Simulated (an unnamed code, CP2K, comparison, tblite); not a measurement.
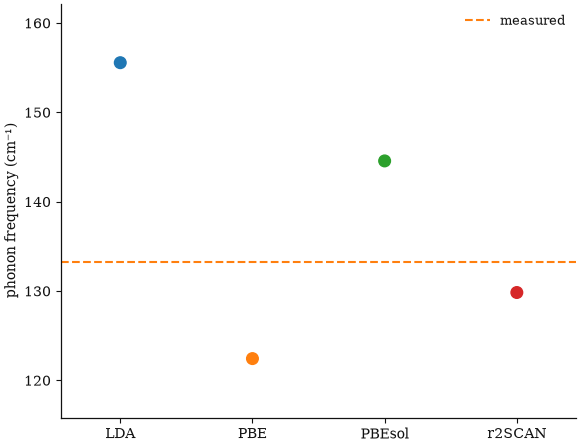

Plotted: phonon frequency (T2 no.1) by several levels of theory beside the measured value for CuI (zinc blende (gamma)), space group F-43m (No. 216).

Starting cell:
```
CELL_PARAMETERS angstrom
0.00000 3.03150 3.03150
3.03150 0.00000 3.03150
3.03150 3.03150 0.00000
ATOMIC_POSITIONS crystal
Cu 0.25000 0.25000 0.25000
I 0.00000 0.00000 0.00000
```

How it was computed, with the unnamed code: density functional and related methods for the ideal system with static nuclei, beside a published experiment.

measurement temperature 10 K.

The measurement: first-order Raman scattering; solution-grown single crystal.

Settings: LDA: 420 eV, k mesh 8×8×8, own relaxed cell; PBE: 420 eV, k mesh 8×8×8, own relaxed cell; PBEsol: 420 eV, k mesh 8×8×8, own relaxed cell; r2SCAN: 500 eV, k mesh 8×8×8, own relaxed cell.

Where a cell is printed it is the start; the values come from the cell relaxed at the level named.

> What is the measured value?

The measured value is 133.3 cm⁻¹.

> Which level comes nearest, and how far is each from the measurement?

Nearest: r2SCAN. From nearest to farthest: r2SCAN 129.8 (−2.6 %); PBE 122.4 (−8.2 %); PBEsol 144.6 (+8.4 %); LDA 155.6 (+17 %) (values in cm⁻¹).

Note: about the measurement: the paper's Table II gives 132.2 cm-1 for the same TO mode at 9 K; about the measurement and the calculation: the only transverse optical zone-centre mode; harmonic against measured at 10 K; runs made as convergence tests (coarser mesh, lower cutoff, thinner slab) are left out here.

Notes kept with the whole set of runs made for this paper; some concern runs or levels that aren't shown here:
- Warning in the output of PBE gamma on 8×8×8, PBEsol gamma on 8×8×8, LDA gamma on 8×8×8, PBEsol disp on 8×8×8, PBE disp on 8×8×8: WARN: field response: ε∞ stands inside a basis, on 8×8×8 points; the force constants stand on the 8×8×8 k-mesh, whose period is 12.74 times the interband length at k = (0.0000, 0.0000, 0.0000), direct gap 1.101 eV, under 14: take them and everything formed from them as unconverged, and compare with a denser kpoints.mp_grid
- Warning in the output of PBEsol disp on 8×8×8, PBE disp on 8×8×8: Warning: phonons: the dynamical matrix that this run interpolates holds no multipole term above the dipole-dipole one, and a site of this crystal is no centre of inversion, so its interpolated transverse optical and acoustic branches and sound speeds can stay off near Gamma, and the density of states and the thermodynamics with 
- Levels with a program named in square brackets are cheap methods (force fields, semi-empirical and tight-binding models, small bases), run as shipped; force fields were fitted by their makers to measured properties of such substances, so their agreement is no prediction.
- The PBE, cutoff lowered to 240 eV run 'relax cell and atoms' ended as not converged.
- Cells, moduli and phonons were computed without spin-orbit coupling.
- The levels marked 'coarse k mesh' or 'cutoff lowered' are unconverged on purpose, to show what the saving costs.
- The runs used are flagged as follows: the k mesh is coarse for the response to a field (PBE gamma on 8×8×8, PBEsol gamma on 8×8×8, LDA gamma on 8×8×8, PBEsol disp on 8×8×8); the phonon interpolation lacks the quadrupole term, which matters near the zone centre in piezoelectrics (PBEsol disp on 8×8×8, PBE disp on 8×8×8).
- A check of the database entry that serves as start cell says: about 0.15 % long (mineral sample). It is no reference to that extent; relaxed levels don't depend on it.
- Finished on this crystal but giving none of the quantities compared: dielectric-dependent PBE0, HSE06+SOC, LC-wPBE.

The computed values:

```tsv
source	phonon frequency (cm⁻¹)
LDA	155.6
PBE	122.4
PBEsol	144.6
r2SCAN	129.8
measured	133.3
```

Run times: 39 of the runs behind this took 1.4 s to 5.9 min of wall time each (median 12 s), on 1 to 2 threads of various AMD EPYC, Arm Neoverse and Intel Xeon processors (where recorded). Of these: PBEsol single point in the unnamed code (2 atoms), 1.7 s on one thread; LDA cell relaxation in the unnamed code (3 runs, 2 atoms), 4 to 10 s each on 2 threads; PBEsol cell relaxation in the unnamed code (2 runs, 2 atoms), 6.9 to 11 s each on one thread; HSE06 relaxation in the unnamed code (2 atoms), 44 s on 2 threads; r2SCAN phonon run in the unnamed code, 1.8 min on 2 threads; PBEsol phonon run in the unnamed code (2 runs), 5.8 to 5.9 min each on 1 to 2 threads. Each time covers all that its run computed. Some hosts were shared with other jobs. The unnamed code was a development build.
